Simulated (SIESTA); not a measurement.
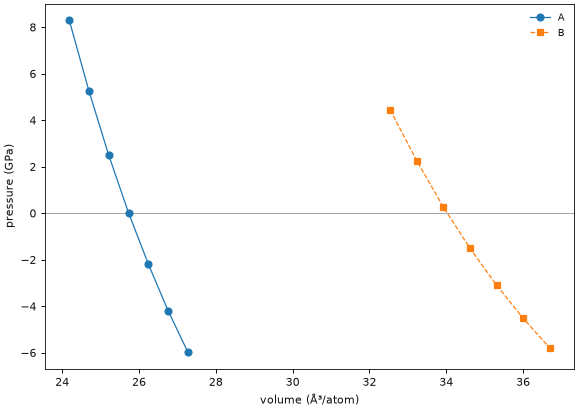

The figure shows the pressure against volume, with one curve for each functional, for WS₂ (space group P-3m1). The labels are replaced by letters. In alphabetical order the cases are: LDA; PBEsol.

Method: DFT in numerical atomic orbitals with pseudopotentials, no spin polarisation; energies at scaled volumes of the given cell, shape and fractions fixed, counted from the fit's minimum, third-order Birch-Murnaghan fit (SIESTA 5.4.2). All runs: no spin polarisation.

occupations Fermi–Dirac; smearing width 0.05 eV; potentials PseudoDojo 0.4 standard, converted to PSML, two zetas on semicore shells.

Question: Which letter stands for which functional?

Answer: A: PBEsol; B: LDA.

Caveats: mulliken charges mean little with such far-reaching orbitals; short basis over semicore shells; the atomic fractions, and in a volume scan the shape, are frozen while scaling, which makes layered, chain and framework solids too stiff.

Wall time of the runs: LDA equation of state (6 atoms), 9.2 min on one thread of Arm Neoverse V1; PBEsol equation of state (12 atoms), 31 min on one thread of Intel Xeon Platinum 8259CL (Skylake/Cascade Lake). This isn't a like-for-like benchmark. The hosts were shared with other jobs.
